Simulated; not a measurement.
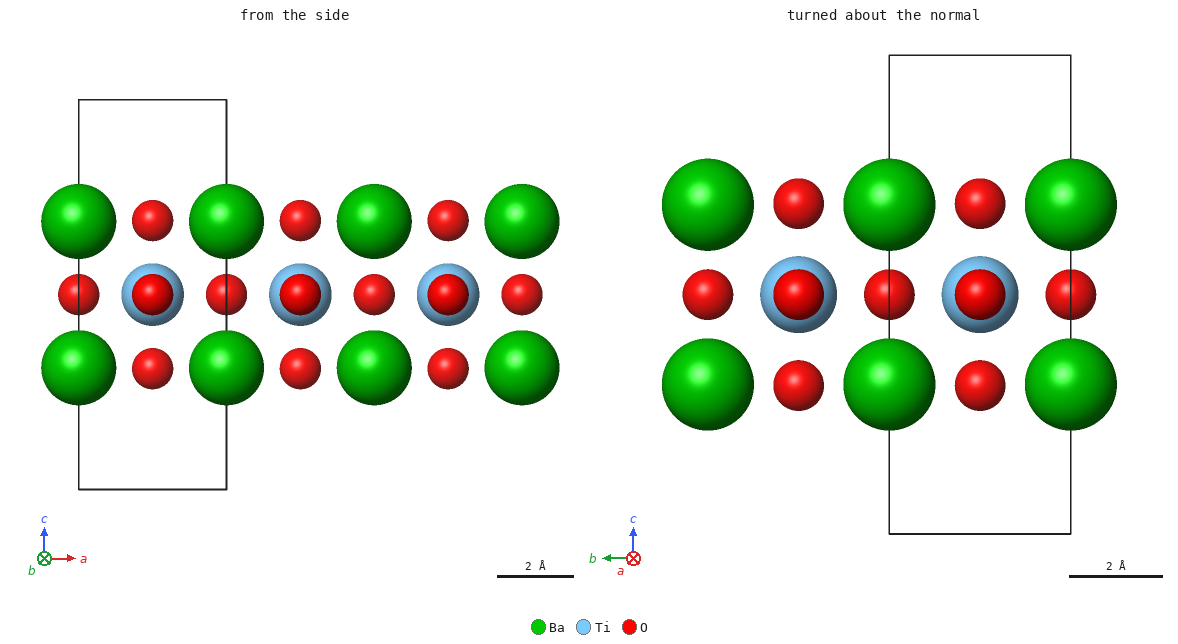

A spheres-only picture of a periodic sheet, seen from the side and turned about the normal. The surface normal points up in side views; the box is the simulation cell. 3×2 cells are drawn in the plane, with atoms at the edges repeated.

The cell holds 2 Ba, 1 Ti, 4 O.

**What is exposed at the top and at the bottom?**

The top face ends in Ba and O, the bottom face in Ba and O. The two faces are alike.

**How far apart are the outermost atoms along the normal?**

About 3.9 Å from the lowest to the highest atom, with about 6 Å of vacuum to the next image.

**Count the planes and say what each contains, starting at the top.**

Three planes: BaO / TiO2 / BaO.

Starting structure: a structure listed in the Materials Project. The geometry was optimised with DFT PBEsol, scalar-relativistic, plane waves, PAW.

The PBEsol cell relaxation behind this (7 atoms in its input) took 3.1 min of wall time on 2 threads of Intel Xeon 6975P-C (Granite Rapids), with a peak memory of 0.62 GiB. The host was shared, so the time is rough. The program was a development build.
